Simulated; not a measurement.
System: SnAu, space group P6_3/mmc (No. 194).

Starting cell:
```
CELL_PARAMETERS angstrom
4.33512 0.00000 0.00000
-2.16756 3.75433 0.00000
0.00000 0.00000 5.55288
ATOMIC_POSITIONS crystal
Sn 0.33333 0.66667 0.25000
Sn 0.66667 0.33333 0.75000
Au 0.00000 0.00000 0.00000
Au 0.00000 0.00000 0.50000
```

Method: deformation of a crystal at fixed volume, lengths along the axis scaled against those across it, fractional coordinates fixed, by plane-wave density functional theory with PAW datasets, free energies less that of the undisturbed cell, pressure positive in compression; scalar-relativistic. Level: PBEsol, no spin polarisation.

wave cutoff 420 eV; k mesh 12×12×10; occupations Gaussian; smearing width 0.15 eV; k shift (0, 0, 0) (mesh steps); start relaxed; path axial; axis direction (0, 0, 1) (Cartesian unit vector).

Predict the energy change and pressure against relative axial ratio. The relative axial ratio takes the values 0.85, 0.92, 1.00, 1.10, 1.20.

The energy change is 155 meV/atom at relative axial ratio 0.85 and 64 meV/atom at 1.20; the lowest computed point is at relative axial ratio 1.00 (0 meV/atom). The pressure goes from 4.714 GPa at relative axial ratio 0.85 to 0.413 GPa at 1.20, not monotonically, with a low of −0.084 GPa at 1.10.

```json
{"axial ratio relative to the start": "0.85", "energy change (meV/atom)": "155", "pressure (GPa)": "4.714"}
{"axial ratio relative to the start": "0.92", "energy change (meV/atom)": "36", "pressure (GPa)": "1.414"}
{"axial ratio relative to the start": "1.00", "energy change (meV/atom)": "0", "pressure (GPa)": "-0.077"}
{"axial ratio relative to the start": "1.10", "energy change (meV/atom)": "27", "pressure (GPa)": "-0.084"}
{"axial ratio relative to the start": "1.20", "energy change (meV/atom)": "64", "pressure (GPa)": "0.413"}
```

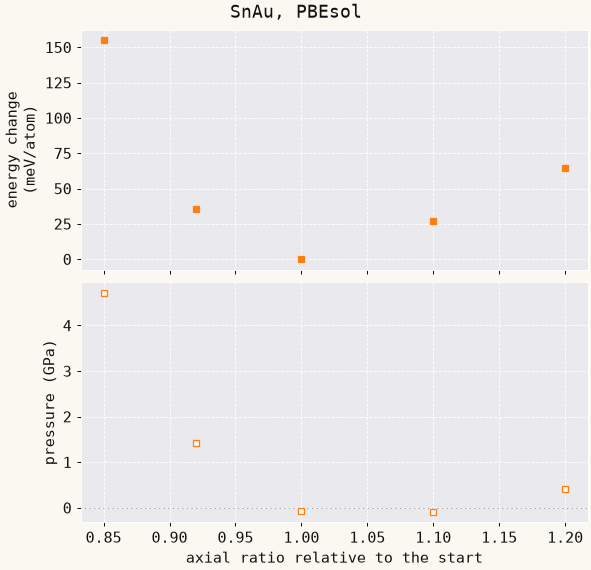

Note: the atomic fractions, and in a volume scan the shape, are frozen while scaling, which makes layered, chain and framework solids too stiff.

Run times: 5 of the runs behind this (PBEsol single point; inputs of 4 atoms) took 14 to 20 s of wall time each (median 15 s), on one thread of Arm Neoverse V2. Launch command: `dft run input.yaml --threads 1 --pin off --max-ram 2560MiB --backend cpu --events-out ev --progress --plain --runs-dir out`. The hosts were shared with other jobs. The program was a development build.
